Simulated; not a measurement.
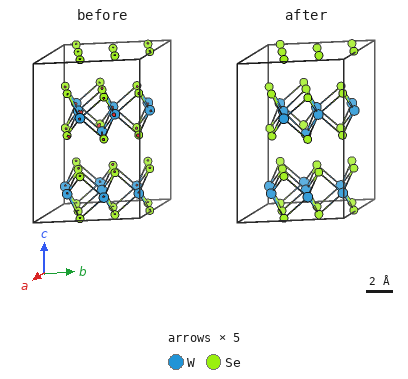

The structure of a defect cell of composition W5Se9 before (left) and after (right) a relaxation, at one scale. The red arrows give the displacements, 5 times their true length.

A ball-and-stick model of the cell of the calculation (origin shifted), seen slightly off an axis.

Case: W on a Se site (f), charge +0, atoms relaxed at the host's cell.

Theory: DFT PBE+D3(BJ), scalar-relativistic, plane waves, PAW. Settings: plane-wave cutoff 420 eV; k-point mesh 2 × 2 × 2; occupations gaussian; smearing width 0.01 eV; no spin polarisation; atoms relaxed in a fixed cell; force threshold 0.025 eV/Å; at most 45 steps.

### Summarise the run.

Over 5 geometry steps the energy falls by 0.235 eV per cell of the calculation. Largest force component: 0.69 eV/Å at the start, 0.0083 eV/Å at the end. The largest move is that of a W atom, 0.18 Å along −c. Largest moves by element: W 0.18 Å, Se 0.08 Å. The cell stays as it was. Some distances before and after: W–W 3.279 → 3.128 Å, Se–W 2.534 → 2.575 Å, W–W 2.534 → 2.568 Å, Se–W 2.534 → 2.549 Å. Among the angles between lasting bonds that change: W–W–Se 83.3° → 89.9°, W–W–W 80.6° → 75.0°, W–Se–W 80.6° → 76.2°. The run took 5.5 min on 4 threads of Arm Neoverse V1 (shared host), peak memory 5.2 GiB.
